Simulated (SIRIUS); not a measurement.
**A series of single points on K₂S**

System: K₂S (Fm-3m, 3 atoms in the cell).
Method: Kohn-Sham DFT of a periodic cell, PBEsol, dojo-sr-pbesol-0.4.1-standard, no spin polarisation (SIRIUS 7.10.0).

The 7 runs differ only in the geometry, by an even scaling of the cell at fixed fractional positions. The structure derives from a Materials Project entry.

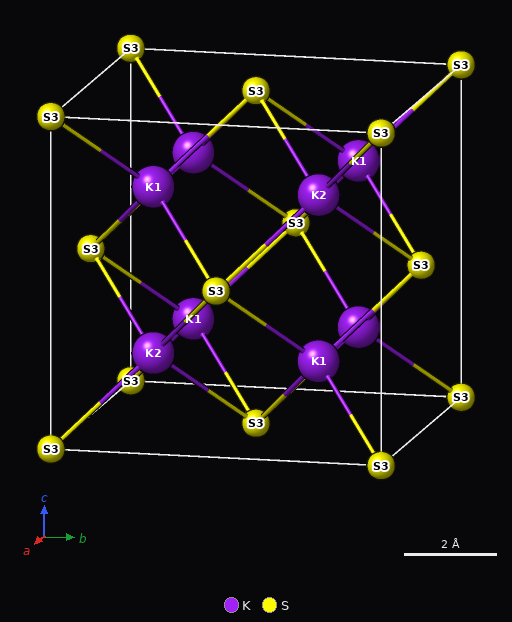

Figure 1. The structure of run 4 (ball-and-stick view of the cell 4 times as large as that of the calculation, set on its symmetry axes, seen slightly off an axis; atoms are numbered from 1 in the order of the input). An atom can appear more than once, as a periodic image.

### Input of run 4
```
{
  "control": {
    "processing_unit": "cpu",
    "verbosity": 2,
    "num_bands_to_print": 20,
    "print_forces": true,
    "print_stress": true
  },
  "parameters": {
    "electronic_structure_method": "pseudopotential",
    "xc_functionals": ["XC_GGA_X_PBE_SOL", "XC_GGA_C_PBE_SOL"],
    "gk_cutoff": 8.7,
    "pw_cutoff": 17.4,
    "ngridk": [6, 6, 6],
    "shiftk": [0, 0, 0],
    "smearing": "fermi_dirac",
    "smearing_width": 0.0018374661,
    "num_bands": 20,
    "num_mag_dims": 0,
    "num_dft_iter": 100,
    "energy_tol": 1e-08,
    "density_tol": 1e-06
  },
  "iterative_solver": {
    "type": "davidson",
    "min_tolerance": 1e-09,
    "tolerance_scale": [0.1, 0.25]
  },
  "mixer": {
    "type": "anderson",
    "beta": 0.7,
    "max_history": 8
  },
  "settings": {
    "tol_ne": 1e-10,
    "pseudo_grid_cutoff": 6.5
  },
  "unit_cell": {
    "lattice_vectors": [
      [0.0, 7.005100342425, 7.005100342425],
      [7.005100342425, 0.0, 7.005100342425],
      [7.005100342425, 7.005100342425, 0.0]
    ],
    "atom_coordinate_units": "lattice",
    "atom_types": ["K", "S"],
    "atom_files": {
      "S": "S.json",
      "K": "K.json"
    },
    "atoms": {
      "K": [
        [0.25, 0.25, 0.25],
        [0.75, 0.75, 0.75]
      ],
      "S": [
        [0.0, 0.0, 0.0]
      ]
    }
  }
}
```

Command:
```bash
upf_to_json S.upf
upf_to_json K.upf
OMP_NUM_THREADS=1 sirius.scf --input=sirius.json --output=out.json --task=0
```

Run 3 has the same physical settings and fractional positions; its lattice vectors (Å) are:
```
   0.000000    3.682060    3.682060
   3.682060    0.000000    3.682060
   3.682060    3.682060    0.000000
```

### Results, with one run withheld

| run | volume per atom (Å³) | free energy per atom, from the lowest run given (meV) | pressure (GPa) | gap on the mesh (eV) |
| --- | --- | --- | --- | --- |
| 1 | 31.921 | 1.72 | 0.64 | 2.42 |
| 2 | 32.601 | 0.00 | 0.18 | 2.37 |
| 3 | 33.280 | ? | ? | ? |
| 4 | 33.959 | 1.88 | −0.60 | 2.27 |
| 5 | 34.638 | 5.11 | −0.93 | 2.23 |
| 6 | 35.317 | 9.66 | −1.22 | 2.18 |
| 7 | 35.997 | 15.39 | −1.48 | 2.14 |

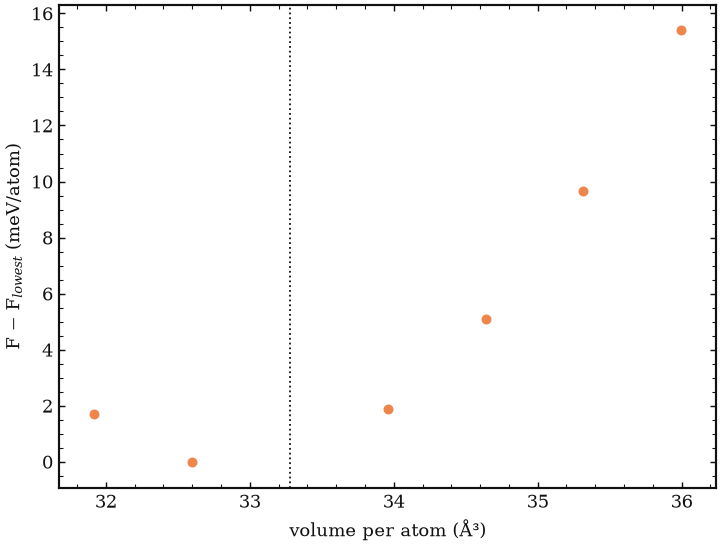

Figure 2. Free energy per atom of the runs given; the dotted line marks run 3.

Fit the runs given and predict run 3.

A cubic polynomial in V^(−2/3) (the Birch–Murnaghan form), fitted to the 6 runs given, misses them by under 0.01 meV per atom. With x = V^(−2/3) − 0.09524 Å⁻², it reads F = 2.124 − 2100 x + 4.7998e+05 x² + 1.0011e+06 x³ (meV per atom). At run 3 it gives 0.12 meV per atom, and the run itself gives 0.12. The slope of the fit gives a pressure −dF/dV of −0.23 GPa there, and the run prints −0.23 GPa. The fit has its minimum at 32.891 Å³ per atom, where V d²F/dV² gives 20 GPa: the bulk modulus at this level, since symmetry fixes the shape and the positions. The gap on the mesh goes, without turning, from 2.42 eV in run 1 to 2.14 eV in run 7; run 3 has 2.32 eV. These are gaps of this functional on this mesh, which can miss the band edges; they aren't the measured gap.

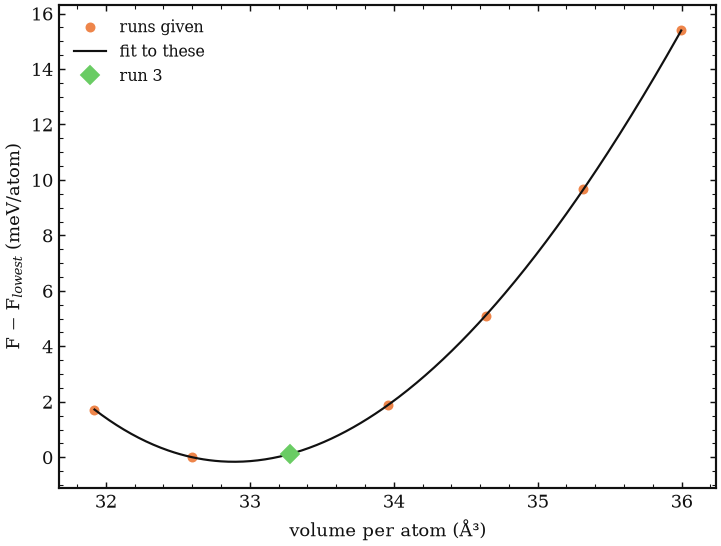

Figure 3. The fit and the withheld run.

### Some lines of the output (run 3)
```
[...]
[find] band gap (eV)                  :       2.31937975
[find] Efermi                         :       0.14495472
[find] Total energy                   :     -71.12946632 (Ha),    -142.25893265 (Ry)
[find] Free energy (E-TS)             :     -71.12946632 (Ha),    -142.25893265 (Ry)
[find] band gap (eV)                  :       2.32007773
[find] Efermi                         :       0.14495732
[find] Total energy                   :     -71.12946634 (Ha),    -142.25893267 (Ry)
[find] Free energy (E-TS)             :     -71.12946634 (Ha),    -142.25893267 (Ry)
[find] band gap (eV)                  :       2.31989208
[find] Efermi                         :       0.14495528
[find] Total energy                   :     -71.12946634 (Ha),    -142.25893268 (Ry)
[find] Free energy (E-TS)             :     -71.12946634 (Ha),    -142.25893268 (Ry)
[find] band gap (eV)                  :       2.31977023
[find] Efermi                         :       0.14495399
```

Cost: 7 timed runs behind this (PBEsol single point; inputs of 3 atoms) took 2.4 to 2.6 min of wall time each (median 2.5 min), on one thread of Arm Neoverse N1. The hosts were shared with other jobs, which can slow a run.
